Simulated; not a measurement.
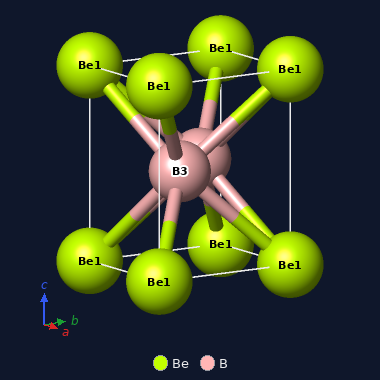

The system is BeB₂ (P6/mmm, No. 191; 3 atoms in the cell); the picture shows the reference structure. The energy is mapped over two homogeneous strains (x along [1 0 0], y along [1 2 0], z along [0 0 1] of the conventional cell). First axis: strain +e along x and -e along y. Second axis: strain +e along z and -e/2 along x and y. Nothing is relaxed (fractional coordinates fixed). The scan uses a 7 × 7 grid. Points are written as (first, second). Energies: meV/atom, counted from the lowest grid point. All numbers below come from DFT LDA+D3(BJ), scalar-relativistic, plane waves, PAW. Settings: cutoff 520 eV, k-mesh 15×15×14 in the order of the run's cell vectors, gaussian smearing 0.15 eV, no spin polarisation.

Its coordinates:

```xyz
3
Lattice="2.8741 0.0000 0.0000 -1.4371 2.4891 0.0000 0.0000 0.0000 2.7735" Properties=species:S:1:pos:R:3 pbc="T T T"
Be    0.0000    0.0000    0.0000
B     0.0000    1.6594    1.3867
B     1.4371    0.8297    1.3867
```

The input of one point:

```yaml
crystal:
  lattice:
    - [2.8741178661, 0.0, 0.0]
    - [-1.437058933, 2.4890590855, 0.0]
    - [0.0, 0.0, 2.7734531011]
  atoms:
    - { symbol: Be, position: [0.0, 0.0, 0.0] }
    - { symbol: B, position: [0.3333333333, 0.6666666667, 0.5] }
    - { symbol: B, position: [0.6666666667, 0.3333333333, 0.5] }
basis:
  ecutwfc: 520.0
kpoints:
  mp_grid: { grid: [15, 15, 14] }
hamiltonian:
  xc: lda
  pseudopotentials: { kind: paw }
  dispersion: d3bj
scf:
  occupations: { method: gaussian, width: 0.15 }
output:
  forces: true
  stress: true
  eigenvalues: true
```

Range: strain +e along x and -e along y from −15 to 15 %; strain +e along z and -e/2 along x and y from −11.0 to 11.0 %.

Predict the map.

Answer. The lowest grid point is at (0 %, 0.0 %). It is the only kind of minimum in the scanned range. The highest grid point, (15 %, 11.0 %), lies 1040 meV/atom above the lowest. Round the minimum the two coordinates are nearly uncoupled.

| second ↓, first → | −15 | −10 | −5 | 0 | 5 | 10 | 15 |
| --- | --- | --- | --- | --- | --- | --- | --- |
| 11.0 | 604 | 403 | 239 | 168 | 254 | 536 | 1040 |
| 7.3 | 511 | 303 | 139 | 73 | 153 | 413 | 877 |
| 3.7 | 462 | 246 | 82 | 19 | 93 | 333 | 756 |
| 0.0 | 447 | 225 | 61 | 0 | 70 | 290 | 669 |
| −3.7 | 460 | 236 | 74 | 16 | 80 | 279 | 609 |
| −7.3 | 494 | 275 | 120 | 65 | 122 | 291 | 567 |
| −11.0 | 528 | 331 | 197 | 150 | 194 | 315 | 536 |

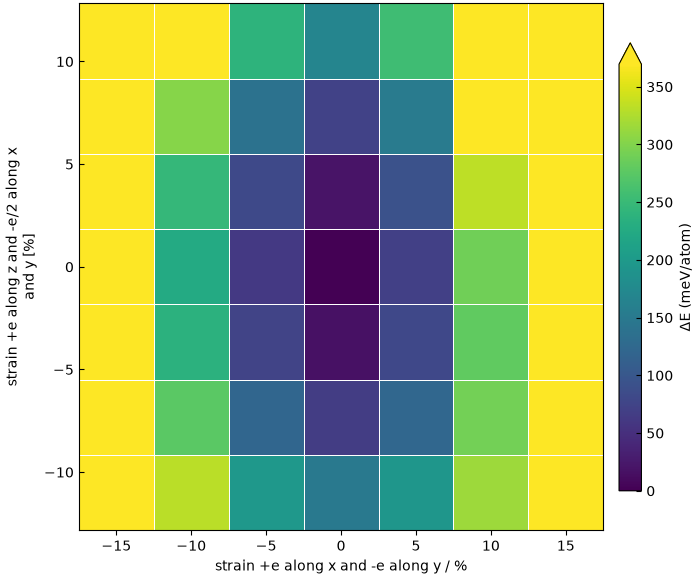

In the figure: one coloured cell a grid point, one colour for all values above the top of the scale.

Each point was launched as `dft run input.yaml --threads 1 --pin off --max-ram 2048MiB --backend cpu --events-out ev --progress --plain --runs-dir out`. The whole map (49 points run) took 9.3 min on 1 thread of Arm Neoverse N1, with other jobs on the host.
